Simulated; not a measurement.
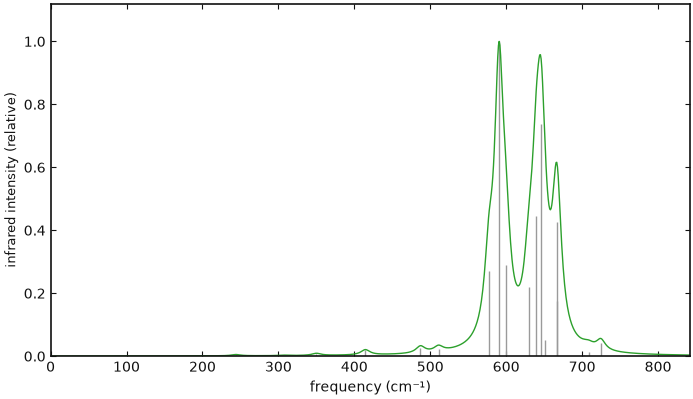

The figure shows the infrared spectrum of the zone-centre phonons for Al₃GaN₄, space group Pm (No. 6). Lines are broadened by Lorentzians of 14 cm⁻¹ full width; the spectrum is scaled to its strongest line. These are zero-field (TO) frequencies; inactive modes don't show.

The given structure:
```cif
data_structure
_symmetry_space_group_name_H-M 'P 1'
_symmetry_Int_Tables_number 1
_cell_length_a 5.0435
_cell_length_b 3.1303
_cell_length_c 5.4181
_cell_angle_alpha 90.000
_cell_angle_beta 90.035
_cell_angle_gamma 90.000
_cell_volume 85.54
loop_
_atom_site_label
_atom_site_type_symbol
_atom_site_fract_x
_atom_site_fract_y
_atom_site_fract_z
_atom_site_occupancy
Al1 Al 0.50027 0.50000 0.16735 1
Al2 Al 0.00092 0.50000 0.83481 1
Al3 Al 0.00109 0.00000 0.33167 1
Ga1 Ga 0.49940 0.00000 0.66620 1
N1 N 0.11116 0.00000 0.66632 1
N2 N 0.12245 0.50000 0.16715 1
N3 N 0.62510 0.50000 0.84019 1
N4 N 0.62319 0.00000 0.32630 1
```

Method: infrared-active and silent optical phonons at the zone centre of an insulator with atoms at rest in the given cell, intensity summed over the level, zero macroscopic field, imaginary frequencies are negative; PAW. Level: PBEsol, no spin polarisation.

- wave cutoff: 420 eV
- k mesh: 6×8×4
- occupations: fixed
- pressure: 0 GPa

> Which are the strongest infrared lines?

The strongest infrared line is at 590.5 cm⁻¹, followed by 646.0 (74 % of it), 639.4 (45 % of it) and 666.7 (43 % of it).

Keep in mind: response not fully shown to be converged on the k mesh.

Time and hardware: the PBEsol phonon run behind this needed 2.7 min of wall time on 4 threads of AMD EPYC 7R43 (Zen 3), with a peak memory of 1.4 GiB. The command was `dft run input.yaml --threads 4 --pin off --max-ram 12288MiB --backend cpu --events-out ev --progress --plain --runs-dir out`. The host was shared, and the program was a development build.
